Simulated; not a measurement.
System: ScAl$_{3}$.

```
Sc Al
1.0
     3.86491    0.00000    0.00000
     0.00000    3.86491    0.00000
     0.00000    0.00000    8.41517
Sc Al
2 6
Direct
  0.00000 0.00000 0.00000
  0.50000 0.50000 0.50000
  0.00000 0.50000 0.25000
  0.50000 0.00000 0.75000
  0.50000 0.00000 0.25000
  0.00000 0.50000 0.75000
  0.00000 0.00000 0.50000
  0.50000 0.50000 0.00000
```

Space group I4/mmm; a cell that goes back to a database of computed crystals (as listed there, or changed since), not necessarily the ambient phase; computed pressure about 11 GPa in this cell.

Theory: DFT PBEsol, scalar-relativistic, plane waves, PAW.

### Predict the valence pseudo-density and electron localisation function between the atoms.

Sc–Al (2.73 Å): ρ is about 0.21 e/Å³ halfway; the ELF peaks at about 0.60 in the valence shell of Al, 1.0 Å from its nucleus, and is about 0.25 at the midpoint (no shared electron pair shows on this line).

### Does the calculation give a band gap?

It is metallic or semimetallic at this level of theory: no gap opens.

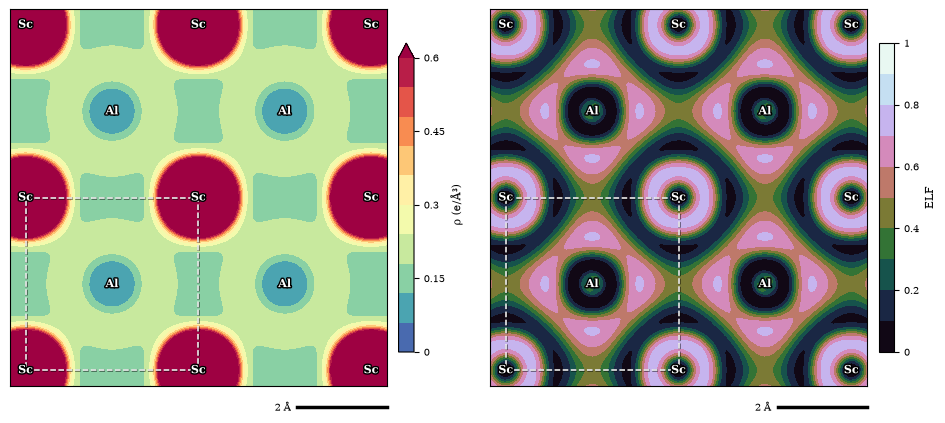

Computed valence pseudo-density and electron localisation function on the (001) plane of the conventional cell, in this order. 

The density is the valence pseudo-density of a PAW calculation; it isn't the true density close to the nuclei.

Run time: the PBEsol cell relaxation behind this (4 atoms in its input) took 2.7 min of wall time on one thread of AMD EPYC 7R43 (Zen 3), with a peak memory of 0.68 GiB. Launch command: `dft run input.yaml --threads 1 --pin off --max-ram 3072MiB --backend cpu --events-out ev --progress --plain --runs-dir out`. The host was shared, and the program was a development build.
